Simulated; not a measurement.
MoS$_{2}$: geometry relaxation (part 3 of 3)

The same run, continued: MoS$_{2}$ (slab, 18 atoms in the cell); DFT PBE+D3(BJ), scalar-relativistic, plane waves, PAW, no spin polarisation; cutoff 420 eV, 5×5×1 k-mesh, Gaussian smearing of 0.1 eV. The structure derives from an entry of the Crystallography Open Database. The input holds or restrains some coordinates. It belongs to a series of runs on one base structure; here: clean slab, lower half held.

Trajectory as extended XYZ, continued:
```
18
Lattice="6.2669 0.0000 0.0000 -1.5667 6.0272 0.0000 0.0000 0.0000 23.6733" Properties=species:S:1:pos:R:3:forces:R:3 step=4 energy=-40574.76280
S     1.5667    4.7139    8.5000    0.0000   1.5725  -0.7560
S     4.7002    4.7139    8.5000    0.0000   1.5725  -0.7560
Mo    1.5667    0.4073    9.1537    0.0002  -2.5955   3.0341
Mo    4.7002    0.4073    9.1537    0.0002  -2.5955   3.0341
S     3.1335    2.1278    9.8075   -0.0001   0.4063  -1.2111
S     0.0000    2.1278    9.8075   -0.0001   0.4063  -1.2111
S     3.1335    5.1212   11.1829   -0.0001   0.5732  -0.8875
S     0.0000    5.1212   11.1829   -0.0001   0.5732  -0.8875
Mo    3.1334    0.7991   11.7946   -0.0001   0.0787  -0.6222
Mo    0.0000    0.7991   11.7946   -0.0001   0.0787  -0.6222
S     4.7002    2.5999   12.4032    0.0001  -0.0438  -0.1249
S     1.5667    2.5999   12.4032    0.0001  -0.0438  -0.1249
S     4.7002    5.6041   13.9410    0.0000   0.0509   0.0605
S     1.5667    5.6041   13.9410    0.0000   0.0509   0.0605
Mo    4.7002    1.3570   14.2510    0.0000   0.2117   0.4633
Mo    1.5667    1.3570   14.2510    0.0000   0.2117   0.4633
S     0.0000    2.5642   15.5321    0.0000  -0.2536   0.0440
S     3.1334    2.5642   15.5321    0.0000  -0.2536   0.0440
18
Lattice="6.2669 0.0000 0.0000 -1.5667 6.0272 0.0000 0.0000 0.0000 23.6733" Properties=species:S:1:pos:R:3:forces:R:3 step=5 energy=-40574.89348
S     1.5667    4.7139    8.5000    0.0001   1.4961  -0.7229
S     4.7002    4.7139    8.5000    0.0001   1.4961  -0.7229
Mo    1.5667    0.4073    9.1537   -0.0001  -2.6293   3.0016
Mo    4.7002    0.4073    9.1537   -0.0001  -2.6293   3.0016
S     3.1335    2.1278    9.8075    0.0000   0.6457  -1.2485
S     0.0000    2.1278    9.8075    0.0000   0.6457  -1.2485
S     3.1335    5.1212   11.1829   -0.0001   0.4091  -0.9624
S     0.0000    5.1212   11.1829   -0.0001   0.4091  -0.9624
Mo    3.1334    0.7980   11.7438    0.0002   0.0992  -0.2223
Mo    0.0000    0.7980   11.7438    0.0002   0.0992  -0.2223
S     4.7002    2.5767   12.4294    0.0000   0.0671  -0.0495
S     1.5667    2.5767   12.4294    0.0000   0.0671  -0.0495
S     4.7002    5.6423   13.9453   -0.0001   0.0097   0.0697
S     1.5667    5.6423   13.9453   -0.0001   0.0097   0.0697
Mo    4.7001    1.3802   14.3139    0.0002   0.1409   0.2531
Mo    1.5667    1.3802   14.3139    0.0002   0.1409   0.2531
S     0.0000    2.4634   15.6989    0.0000  -0.2389  -0.1198
S     3.1334    2.4634   15.6989    0.0000  -0.2389  -0.1198
18
Lattice="6.2669 0.0000 0.0000 -1.5667 6.0272 0.0000 0.0000 0.0000 23.6733" Properties=species:S:1:pos:R:3:forces:R:3 step=6 energy=-40574.92584
S     1.5667    4.7139    8.5000    0.0004   1.4350  -0.7018
S     4.7002    4.7139    8.5000    0.0004   1.4350  -0.7018
Mo    1.5667    0.4073    9.1537   -0.0009  -2.6181   2.9152
Mo    4.7002    0.4073    9.1537   -0.0009  -2.6181   2.9152
S     3.1335    2.1278    9.8075    0.0000   0.8516  -1.3577
S     0.0000    2.1278    9.8075    0.0000   0.8516  -1.3577
S     3.1335    5.1212   11.1829    0.0000   0.3606  -1.0300
S     0.0000    5.1212   11.1829    0.0000   0.3606  -1.0300
Mo    3.1335    0.8035   11.7071    0.0005   0.0049   0.1418
Mo    0.0000    0.8035   11.7071    0.0005   0.0049   0.1418
S     4.7002    2.5684   12.4563    0.0000  -0.0110  -0.0364
S     1.5668    2.5684   12.4563    0.0000  -0.0110  -0.0364
S     4.7002    5.6271   13.9368   -0.0002   0.0401  -0.0254
S     1.5667    5.6271   13.9368   -0.0002   0.0401  -0.0254
Mo    4.7002    1.3507   14.3409    0.0002  -0.0903   0.0530
Mo    1.5667    1.3507   14.3409    0.0002  -0.0903   0.0530
S     0.0000    2.2959   15.7977   -0.0001   0.0273   0.0414
S     3.1335    2.2959   15.7977   -0.0001   0.0273   0.0414
18
Lattice="6.2669 0.0000 0.0000 -1.5667 6.0272 0.0000 0.0000 0.0000 23.6733" Properties=species:S:1:pos:R:3:forces:R:3 step=7 energy=-40574.92365 accepted=F
S     1.5667    4.7139    8.5000    0.0004   1.4525  -0.6870
S     4.7002    4.7139    8.5000    0.0004   1.4525  -0.6870
Mo    1.5667    0.4073    9.1537   -0.0007  -2.6011   2.9606
Mo    4.7002    0.4073    9.1537   -0.0007  -2.6011   2.9606
S     3.1335    2.1278    9.8075    0.0002   0.7529  -1.1755
S     0.0000    2.1278    9.8075    0.0002   0.7529  -1.1755
S     3.1335    5.1212   11.1829    0.0009   0.4371  -0.9709
S     0.0000    5.1212   11.1829    0.0009   0.4371  -0.9709
Mo    3.1336    0.8057   11.7338   -0.0013   0.0002  -0.2014
Mo    0.0001    0.8057   11.7338   -0.0013   0.0002  -0.2014
S     4.7002    2.5583   12.4829    0.0003   0.0472   0.0437
S     1.5668    2.5583   12.4829    0.0003   0.0472   0.0437
S     4.7002    5.6282   13.9286    0.0004  -0.0858   0.1295
S     1.5667    5.6282   13.9286    0.0004  -0.0858   0.1295
Mo    4.7002    1.3392   14.3749   -0.0002   0.0020  -0.0800
Mo    1.5668    1.3392   14.3749   -0.0002   0.0020  -0.0800
S     0.0000    2.2602   15.8519    0.0000  -0.0049  -0.0190
S     3.1335    2.2602   15.8519    0.0000  -0.0049  -0.0190
18
Lattice="6.2669 0.0000 0.0000 -1.5667 6.0272 0.0000 0.0000 0.0000 23.6733" Properties=species:S:1:pos:R:3:forces:R:3 step=8 energy=-40574.92975
S     1.5667    4.7139    8.5000    0.0004   1.4460  -0.6963
S     4.7002    4.7139    8.5000    0.0004   1.4460  -0.6963
Mo    1.5667    0.4073    9.1537   -0.0008  -2.6144   2.9436
Mo    4.7002    0.4073    9.1537   -0.0008  -2.6144   2.9436
S     3.1335    2.1278    9.8075    0.0001   0.7915  -1.2437
S     0.0000    2.1278    9.8075    0.0001   0.7915  -1.2437
S     3.1335    5.1212   11.1829    0.0003   0.3876  -1.0009
S     0.0000    5.1212   11.1829    0.0003   0.3876  -1.0009
Mo    3.1335    0.8036   11.7207    0.0000   0.0028  -0.0020
Mo    0.0000    0.8036   11.7207    0.0000   0.0028  -0.0020
S     4.7002    2.5618   12.4736    0.0000  -0.0152   0.0039
S     1.5668    2.5618   12.4736    0.0000  -0.0152   0.0039
S     4.7002    5.6169   13.9394    0.0000   0.0062  -0.0123
S     1.5668    5.6169   13.9394    0.0000   0.0062  -0.0123
Mo    4.7002    1.3348   14.3577    0.0000   0.0029   0.0107
Mo    1.5668    1.3348   14.3577    0.0000   0.0029   0.0107
S     0.0000    2.2749   15.8221    0.0000  -0.0073  -0.0030
S     3.1335    2.2749   15.8221    0.0000  -0.0073  -0.0030
```

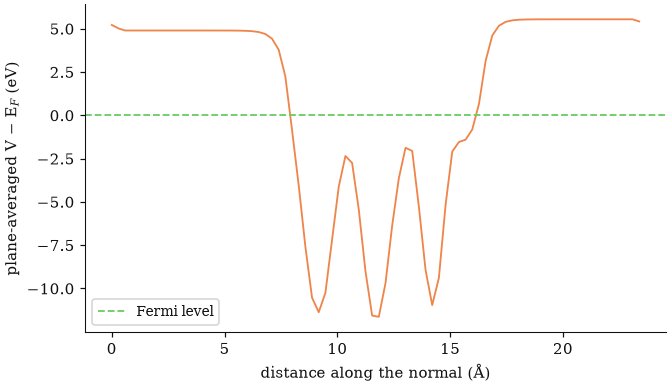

**Figure 1.** Plane average of the electrostatic potential energy of an electron across the cell, from the Fermi level. The vacuum level lies 5.55 eV above the Fermi level on the upper side and 4.90 eV on the lower.

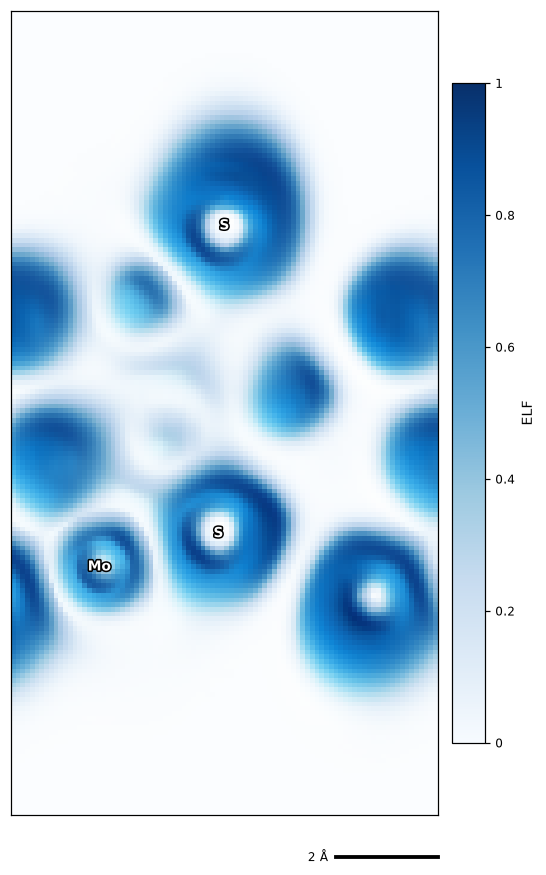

**Figure 2.** Electron localisation function on the (11̄0) plane of the calculation cell, a cut from vacuum to vacuum. Atoms in the plane: Mo and S. The strong features right at Mo lie inside the PAW spheres (semicore, d or f shells) and say nothing about bonding. The plotted fields are those of the smooth pseudo-waves, so they aren't physical inside the PAW spheres.

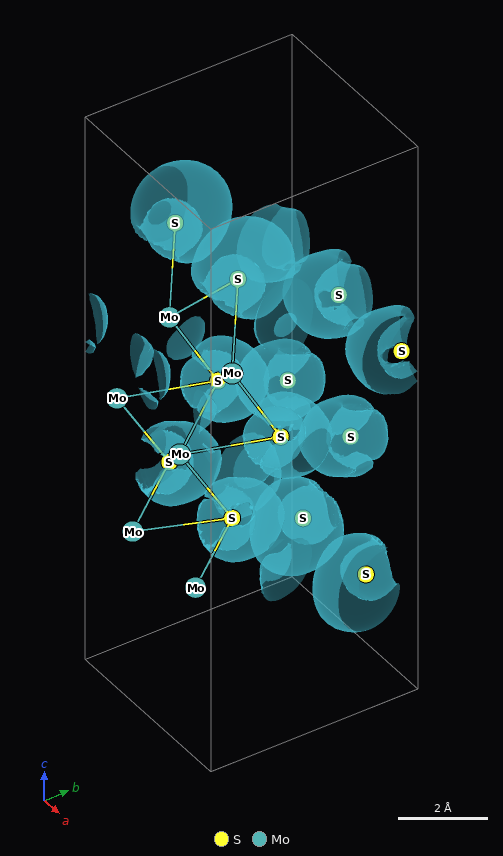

**Figure 3.** Isosurface of the electron localisation function at 0.8 (cyan), seen at an oblique angle. Core shells and regions of very low density are left out. Sticks mark near contacts. Along the contacts the grid gives the following. Mo–S (2.25 Å): the ELF is about 0.50 at the midpoint. Mo–S (2.33 Å): the ELF is about 0.40 at the midpoint.

The run was set up as follows.

Input file:
```yaml
crystal:
  lattice:
    - [6.2669154366, 0.0, 0.0]
    - [-1.5667288591, 6.0271650297, 0.0]
    - [0.0, 0.0, 23.6733296132]
  atoms:
    - { symbol: S, position: [0.4455286917, 0.782114767, 0.3590538441] }
    - { symbol: S, position: [0.9455286917, 0.782114767, 0.3590538441] }
    - { symbol: Mo, position: [0.2668927957, 0.0675711827, 0.3866691261] }
    - { symbol: Mo, position: [0.7668927957, 0.0675711827, 0.3866691261] }
    - { symbol: S, position: [0.5882568996, 0.3530275984, 0.4142844082] }
    - { symbol: S, position: [0.0882568996, 0.3530275984, 0.4142844082] }
    - { symbol: S, position: [0.7124214874, 0.8496859497, 0.472384718] }
    - { symbol: S, position: [0.2124214874, 0.8496859497, 0.472384718] }
    - { symbol: Mo, position: [0.5337855913, 0.1351423654, 0.5] }
    - { symbol: Mo, position: [0.0337855913, 0.1351423654, 0.5] }
    - { symbol: S, position: [0.8551496953, 0.4205987811, 0.527615282] }
    - { symbol: S, position: [0.3551496953, 0.4205987811, 0.527615282] }
    - { symbol: S, position: [0.9793142831, 0.9172571323, 0.5857155918] }
    - { symbol: S, position: [0.4793142831, 0.9172571323, 0.5857155918] }
    - { symbol: Mo, position: [0.800678387, 0.202713548, 0.6133308739] }
    - { symbol: Mo, position: [0.300678387, 0.202713548, 0.6133308739] }
    - { symbol: S, position: [0.1220424909, 0.4881699637, 0.6409461559] }
    - { symbol: S, position: [0.6220424909, 0.4881699637, 0.6409461559] }
basis:
  ecutwfc: 420
kpoints:
  mp_grid: { grid: [5, 5, 1] }
hamiltonian:
  xc: pbe
  dispersion: d3bj
scf:
  occupations: { method: gaussian, width: 0.1 }
output:
  forces: true
  eigenvalues: true
  write_density: true
  write_potential: true
  elf: true
  volumetric_format: npy
relax:
  adjacent_minimum: "off"
  f_tol: 0.03
  max_steps: 70
  constraints: [{ sites: [0, 1, 2, 3, 4, 5, 6, 7] }]
efield:
  axis: 3
  dipole_correction: true
  ramp_width: 0.04
```

Run as:
```bash
dft run input.yaml --threads 4 --pin off --max-ram 10240MiB --backend cpu --events-out ev --progress --plain --runs-dir out
```

Summary:

| quantity | value |
| --- | --- |
| outcome | converged under the restraints of the input |
| electrons treated | 156 |
| free energy | −40574.9298 eV |
| work function, top face | 5.55 eV |
| work function, bottom face | 4.90 eV |
| Fermi energy | 0.621 eV |
| gap on the k-point mesh | none (metallic) |
| final volume | 894.18 Å³ |
| work function (upper face) | 5.55 eV |
| largest force (length of the vector) at the end, held atoms and coordinates included | 3.937 eV/Å |
| hardware | 4 threads of Intel Xeon (Granite Rapids), 192 GiB of memory available, shared host |
| wall time | 2.4 min (CPU time 9.2 min) |
| peak memory | 2.4 GiB |

Notes:

The program warns: the exchange-correlation potential is rough where the density is thin.
